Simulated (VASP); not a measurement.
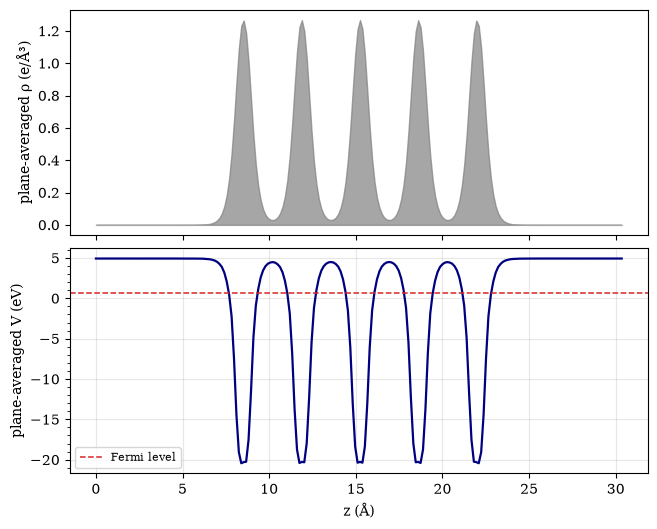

*C (slab). Plane average of the electrostatic potential (local pseudopotential plus Hartree) felt by an electron and of the valence pseudo-density across the slab.*

Level of theory: Kohn-Sham DFT of a periodic cell, PBE with D3(BJ), VASP PAW PBE potentials, recommended in VASP 6.6.1.

In a PAW calculation such maps are meaningful between the atoms, not at the nuclei.

```
C
1.0
     2.46496    0.00000    0.00000
    -1.23248    2.13472    0.00000
     0.00000    0.00000   30.48108
C
10
Cartesian
  0.0000 0.0000 8.5000
  1.2325 0.7116 8.5000
  0.0000 0.0000 11.8702
  0.0000 1.4232 11.8702
  0.0000 0.0000 15.2405
  1.2325 0.7116 15.2405
  0.0000 0.0000 18.6108
  0.0000 1.4232 18.6108
  0.0000 0.0000 21.9811
  1.2325 0.7116 21.9811
```

> How far above the Fermi level of the calculation is the vacuum level?

4.3 eV.

> How thick is the slab, and how wide the vacuum?

The outermost nuclei are 13.5 Å apart, in 5 atomic planes; the empty part of the cell is 17.0 Å wide.

Timing: the PBE+D3(BJ) single point behind this (10 atoms in its input) took 2.2 min (wall time) on one MPI rank of Intel Xeon Platinum 8259CL (Skylake/Cascade Lake). The command was `mpirun -np 1 vasp_std > vasp.out`. The host was shared with other jobs.
